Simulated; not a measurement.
System: CdAg, space group Pm-3m (No. 221).

Starting cell:
```
CELL_PARAMETERS angstrom
3.33000 0.00000 0.00000
0.00000 3.33000 0.00000
0.00000 0.00000 3.33000
ATOMIC_POSITIONS crystal
Cd 0.50000 0.50000 0.50000
Ag 0.00000 0.00000 0.00000
```

How it was computed, with an electronic-structure code: periodic Kohn-Sham DFT of a crystal at fixed atoms, scaled to the stated factor times the given cell; pressure positive in compression, energy less spherical unpolarised free atoms. Level: PBEsol.

| setting | value |
| --- | --- |
| method | all-electron LAPW |
| relativity | scalar |
| k mesh | 12×12×12 |
| occupations | Fermi–Dirac |
| smearing width | 0.05 eV |
| basis error target | 0.25 (meV/atom) |
| nucleus | Gaussian |

V(given) is 18.46 Å³/atom.

Predict the energy less free atoms and pressure against V/V(given). The V/V(given) takes the values 0.96, 0.99, 1.02, 1.06.

The energy less free atoms is −2.3251 eV/atom at V/V(given) 0.96 and −2.2987 eV/atom at 1.06; the lowest computed point is at V/V(given) 0.99 (−2.3275 eV/atom). The pressure falls from 2.299 GPa at V/V(given) 0.96 to −5.949 GPa at 1.06, and changes sign near 0.98.

| V/V(given) | energy less free atoms (eV/atom) | pressure (GPa) |
| --- | --- | --- |
| 0.96 | −2.3251 | 2.299 |
| 0.99 | −2.3275 | −0.789 |
| 1.02 | −2.3203 | −3.309 |
| 1.06 | −2.2987 | −5.949 |

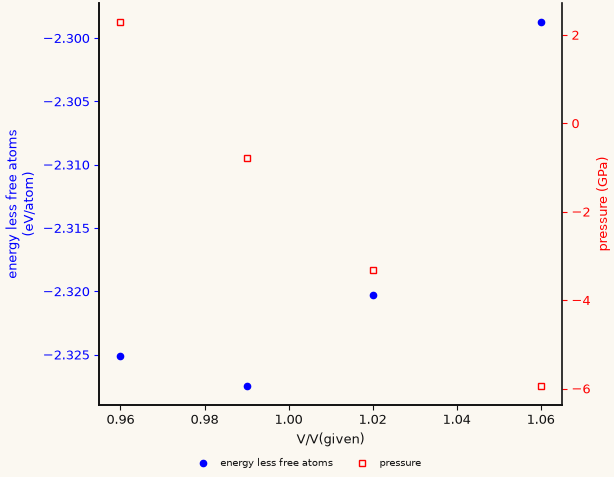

Cost: 4 timed runs behind this (inputs of 2 atoms) took 16 to 21 s of wall time each, on one thread of Intel Xeon 6975P-C (Granite Rapids). Launch command: `dft run input.yaml --threads 1 --pin off --max-ram 3072MiB --backend cpu --events-out ev --progress --plain --runs-dir out`. The hosts were shared, so the times are rough. The program was a development build.
